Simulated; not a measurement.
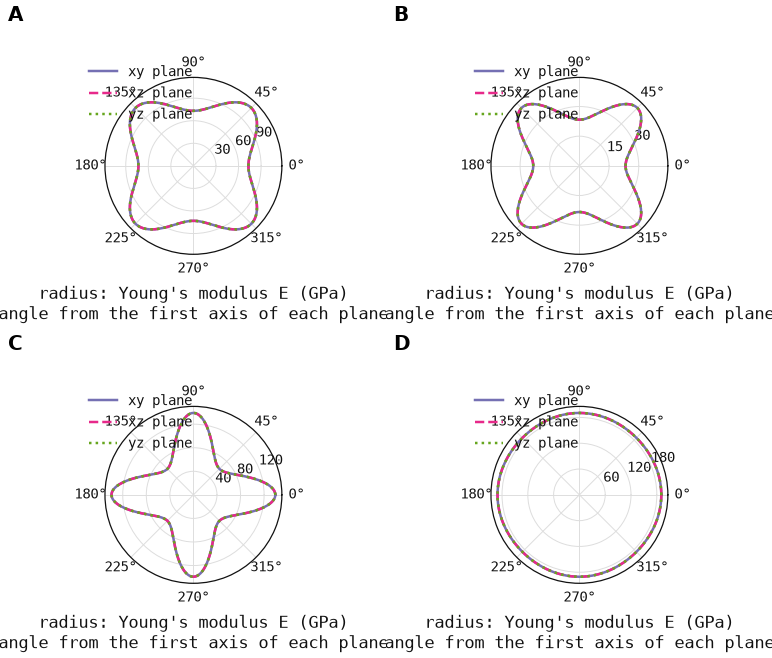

Each panel shows the Young's modulus as a function of direction in the xy, xz and yz planes for one of these solids: AlAs, F-43m (No. 216), 22.7 Å³/atom; CaO, Fm-3m (No. 225), 13.9 Å³/atom; CdSe, F-43m (No. 216), 28.9 Å³/atom; SnS, Fm-3m (No. 225), 24.4 Å³/atom.

How it was computed, with an electronic-structure code: plane-wave DFT, no spin polarisation; elastic constants in Voigt order on the axes of the given cell. Level: PBE.

### Which panel belongs to which solid?

A is AlAs (E along x, y, z: 73.1, 73.1, 73.1 GPa); B is CdSe (E along x, y, z: 23.3, 23.3, 23.3 GPa); C is SnS (E along x, y, z: 139, 139, 139 GPa); D is CaO (E along x, y, z: 190, 190, 190 GPa).

Time and hardware: 4 timed runs behind this (PBE elastic-constant; inputs of 2 atoms) took 3 to 83 s of wall time each, on 2 threads of various Arm Neoverse and Intel Xeon processors. The hosts were shared, and the program was a development build.
